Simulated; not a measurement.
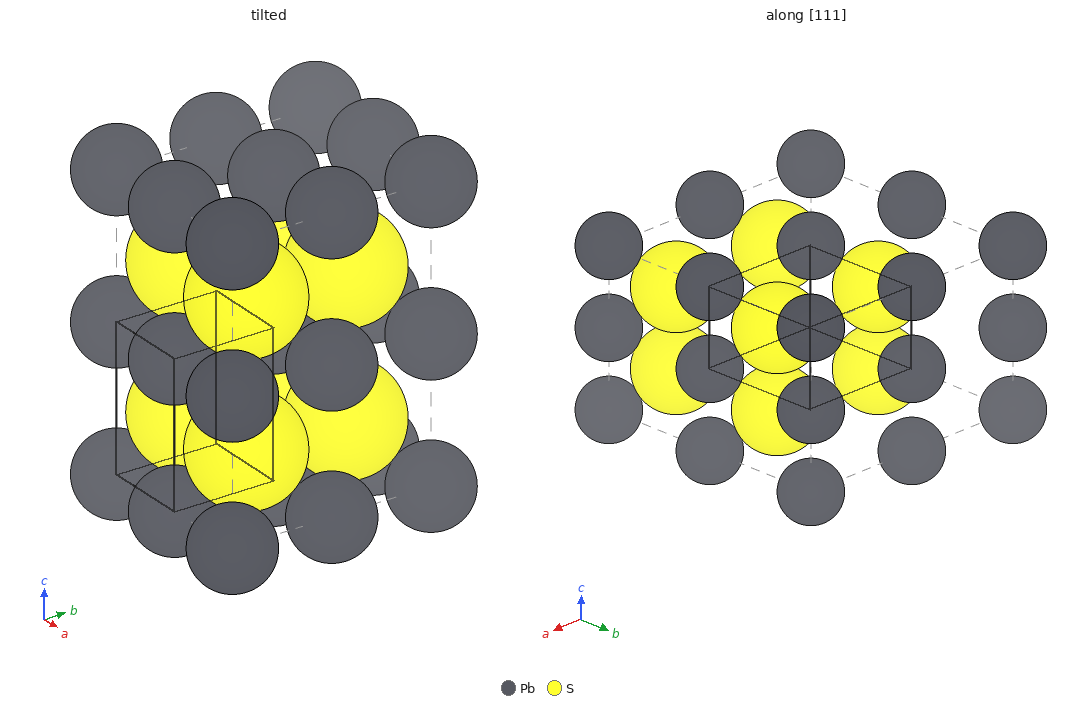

Shown here is a space-filling view of the crystal, taken slightly off an axis and along [111]. The picture spans 2×2×2 cells, one conventional unit cell being drawn with solid lines. Cell: a = 3.777 Å, b = 3.777 Å, c = 3.737 Å, α = 90.00°, β = 90.00°, γ = 120.00°.

- The stoichiometry is PbS.
- Space group: P-6m2 (No. 187). Lattice: primitive hexagonal.
- The prototype is tungsten carbide (WC) type.
- One cell contains 1 Pb, 1 S, 2 atoms in all.
- Each Pb has six S in a trigonal prismatic arrangement at about 2.9 Å. About every S there are six Pb in a trigonal prismatic arrangement at about 2.9 Å.

The model was built from a structure listed in the Materials Project. It was relaxed at fixed volume with DFT PBE+D3(BJ), scalar-relativistic, plane waves, PAW.

At this level of theory the cell isn't at rest (compressed, at 8 GPa), so its distances can differ from those at equilibrium, the more so the softer the solid.

Cost: the PBE+D3(BJ) fixed-volume relaxation behind this (2 atoms in its input) took 43 s (wall time) on one thread of Arm Neoverse V2. Launch command: `dft run input.yaml --threads 1 --pin off --max-ram 2560MiB --backend cpu --events-out ev --progress --plain --runs-dir out`. The host was shared, and the program was a development build.
